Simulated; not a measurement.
SmMg$_{2}$Bi$_{2}$

The calculation's input:

```
crystal:
  lattice:
    - [4.8696877763, 0.0, 0.0]
    - [-2.4348438882, 4.2172733228, 0.0]
    - [0.0, 0.0, 7.405709]
  atoms:
    - { symbol: Bi, position: [0.663126, 0.334343, 0.242044] }
    - { symbol: Bi, position: [0.341779, 0.672721, 0.757886] }
    - { symbol: Sm, position: [-0.000841, -0.001326, 0.003114], spin: 5.0 }
    - { symbol: Mg, position: [0.657653, 0.331252, 0.636053] }
    - { symbol: Mg, position: [0.344594, 0.673681, 0.354554] }
hamiltonian:
  xc: pbesol
  pseudopotentials: { kind: paw }
magnetization:
  spin_polarized: true
kpoints:
  mp_grid: { grid: [6, 6, 4] }
scf:
  occupations: { method: fermi_dirac, width: 0.05 }
output:
  forces: true
  stress: true
  eigenvalues: true
  write_density: true
  write_potential: true
  elf: true
  volumetric_format: npy
```

Launched as:

```sh
dft run input.yaml --threads 2 --pin off --max-ram 5632MiB --backend cpu --events-out ev --progress --plain --runs-dir out
```

Below, planes, directions and counts refer to the conventional cell (a = 4.87 Å, b = 4.87 Å, c = 7.41 Å, α = 90.00°, β = 90.00°, γ = 120.00°).

Space group P1; a structure from a database of computed crystals, not necessarily the ambient phase; changed on purpose from its base cell (atoms moved at random by about 0.05 A); the SCF solution may not be the lowest one; no Hubbard U on the f states and no spin–orbit coupling; the program warned that an open shell was started evenly filled; spin-polarised.

Method: Kohn-Sham DFT of a periodic cell, PBEsol, built-in PAW.

What can the converged valence pseudo-density, electron localisation function and spin density tell about the bonding?

Answer. Mg–Bi (2.92 Å): ρ at the midpoint is about 0.25 e/Å³, with its minimum of 0.16 e/Å³ about 1.1 Å from Mg; the ELF peaks at about 0.65 in the valence shell of Bi, 1.5 Å from its nucleus, and is about 0.65 at the midpoint.
Sm–Bi (3.31 Å): ρ at the midpoint is about 0.17 e/Å³; the ELF peaks at about 0.50 in the valence shell of Bi, 1.3 Å from its nucleus, and drops to about 0.15 between the two atoms: no localised pair shows between them.
Mg–Bi (2.99 Å): ρ is about 0.23 e/Å³ halfway, with its minimum of 0.15 e/Å³ about 1.1 Å from Mg; the ELF peaks at about 0.65 in the valence shell of Bi, 1.6 Å from its nucleus, and is about 0.65 at the midpoint.
The largest spin moments sit on Sm: +5.8 μB in one cell of 5 atoms: parallel main moments, as the calculation's own cell holds one site of this kind. The cell of the calculation (5 atoms) carries 6.0 μB of net spin moment.

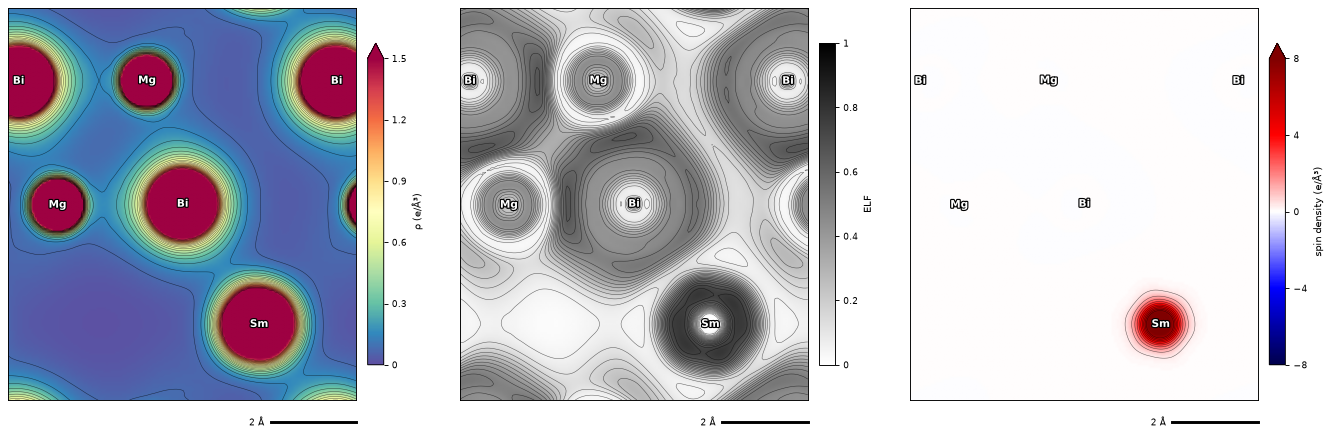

Computed valence pseudo-density, electron localisation function and spin density on the (110) plane of the conventional cell, in this order. 

The density is the valence pseudo-density of a PAW calculation; it isn't the true density close to the nuclei.
